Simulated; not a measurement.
# Calculations on Y

### Relaxation

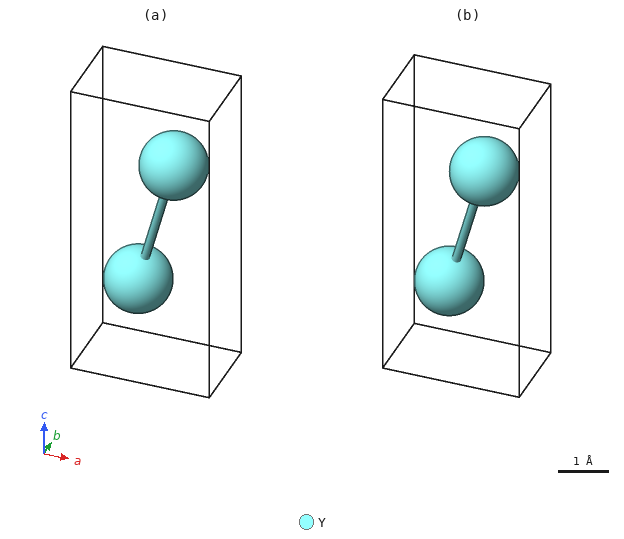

The structure of solid Y (set up in P6_3/mmc) before (left) and after (right) a relaxation, at one scale.

Style: ball-and-stick. Shown: the cell of the calculation, slightly off an axis.

Computed with DFT PBEsol, scalar-relativistic, plane waves, PAW.

Input file:
```yaml
crystal:
  lattice:
    - [3.6514992371, 0.0, 0.0]
    - [-1.8257496185, 3.1622911012, 0.0]
    - [0.0, 0.0, 5.7474]
  atoms:
    - { symbol: "Y", position: [0.3333333333, 0.6666666667, 0.25] }
    - { symbol: "Y", position: [0.6666666667, 0.3333333333, 0.75] }
basis:
  ecutwfc: 420
kpoints:
  mp_grid: { grid: [15, 15, 8] }
hamiltonian:
  xc: pbesol
scf:
  occupations: { method: gaussian, width: 0.1 }
output:
  forces: true
  stress: true
  eigenvalues: true
relax:
  adjacent_minimum: "off"
  f_tol: 0.005
  max_steps: 80
  cell: { stress_tol: 0.05 }
```

Question: Summarise the run.

Answer: Over 2 accepted moves (3 points after the start) the energy falls by 14.8 meV per atom. All forces vanish by symmetry, so only the cell relaxes. The pressure goes from −2.28 to 0.01 GPa. At 1 point the geometry stayed and the basis and grid were re-selected for the new cell (energy shift of less than 0.05 meV per atom at most each time). The atoms keep their places relative to the cell (all moves are under 0.005 Å). The volume changes by −5.7 %, with a = b 3.651 → 3.598 Å (−1.5 %), c 5.747 → 5.585 Å (−2.8 %). Near-neighbour distances that change, for instance: Y1–Y2 3.564 → 3.480 Å, Y1–Y1 3.651 → 3.598 Å. The space group stays P6_3/mmc (No. 194).

### Relaxation

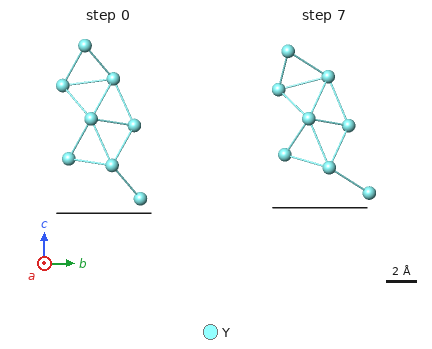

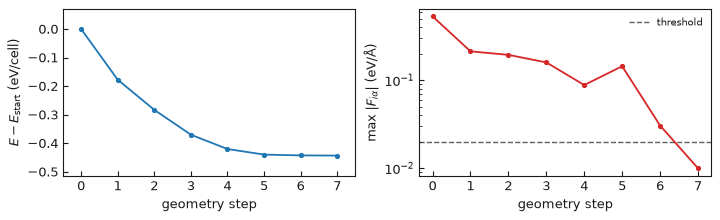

First and last geometry of a relaxation of a slab of composition Y (cut from the P6_3/mmc phase), with the history of the run. Style: ball-and-stick. Shown: the cell of the calculation, outlined in the plane, without the vacuum, along the a axis.

Case: (1 0 1) slab, atoms relaxed. The slab is the (1 0 1) face of Y.

Level of theory: DFT PBEsol, scalar-relativistic, plane waves, PAW.

Input file:
```yaml
crystal:
  lattice:
    - [3.5976028895, 0.0, 0.0]
    - [-1.7988014447, 6.3951490438, 0.0]
    - [0.0, 0.0, 25.4299811639]
  atoms:
    - { symbol: "Y", position: [0.4442266263, 0.8884532527, 0.2949274697] }
    - { symbol: "Y", position: [0.7931218068, 0.5862436137, 0.3840894394] }
    - { symbol: "Y", position: [0.0629008429, 0.1258016859, 0.4019218333] }
    - { symbol: "Y", position: [0.4117960234, 0.8235920469, 0.491083803] }
    - { symbol: "Y", position: [0.6815750595, 0.3631501191, 0.508916197] }
    - { symbol: "Y", position: [0.03047024, 0.0609404801, 0.5980781667] }
    - { symbol: "Y", position: [0.3002492761, 0.6004985522, 0.6159105606] }
    - { symbol: "Y", position: [0.6491444566, 0.2982889132, 0.7050725303] }
basis:
  ecutwfc: 420
kpoints:
  mp_grid: { grid: [10, 6, 1] }
hamiltonian:
  xc: pbesol
scf:
  occupations: { method: gaussian, width: 0.1 }
output:
  forces: true
  eigenvalues: true
relax:
  adjacent_minimum: "off"
  f_tol: 0.02
  max_steps: 60
efield:
  axis: 3
  dipole_correction: true
```

> What do the curves and the structures tell?

It converged. Over 7 geometry steps the energy falls by 0.443 eV per cell of the calculation. The largest force component goes from 0.53 to 0.01 eV/Å. The largest moves relative to the structure's centre, 0.96 Å, are those of Y1 and Y8. Y1 goes at 66° to the normal (+c side). The cell stays as it was. Among the contacts that change: Y1–Y3 3.598 → 3.235 Å, Y4–Y5 3.480 → 3.713 Å, Y1–Y2 3.480 → 3.698 Å, Y4–Y5 (another image) 3.480 → 3.291 Å. Among the angles between lasting bonds that change: Y6–Y8–Y6 60.0° → 67.6°, Y7–Y8–Y7 62.2° → 58.2°, Y6–Y8–Y8 120.0° → 123.8°. The run took roughly 15 core-minutes on a shared host.

### A change

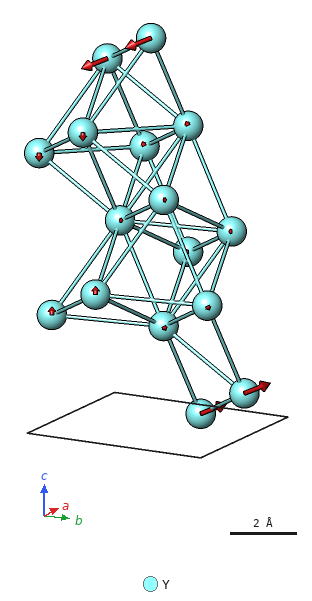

A (1 0 1) slab of Y as cut from the relaxed bulk. The red arrows show how the atoms are displaced, at true length. Style: ball-and-stick. Shown: the 2 × 1 repeat of the cell, outlined in the plane, without the vacuum, from a free direction.

The calculation used DFT PBEsol, scalar-relativistic, plane waves, PAW. (plane-wave cutoff 420 eV; occupations gaussian; smearing width 0.1 eV; no spin polarisation) The k-mesh is chosen for each cell (10×6×13, 10×6×1).

Describe the change and its computed effect.

The atoms of the slab are relaxed at the bulk's in-plane cell. The surface energy (mean of the two faces) falls from 1.48 to 1.33 J/m². The top spacing, between the Y and Y planes, goes from 2.27 to 1.73 Å (−23.8 %), the bottom one (Y to Y) from 2.27 to 1.73 Å (−23.8 %). The cell doesn't change. The largest moves relative to the structure's centre, 0.96 Å, are those of Y atoms. Some distances before and after: Y–Y 3.598 → 3.234 to 3.629 Å, Y–Y 3.480 → 3.288 to 3.713 Å.
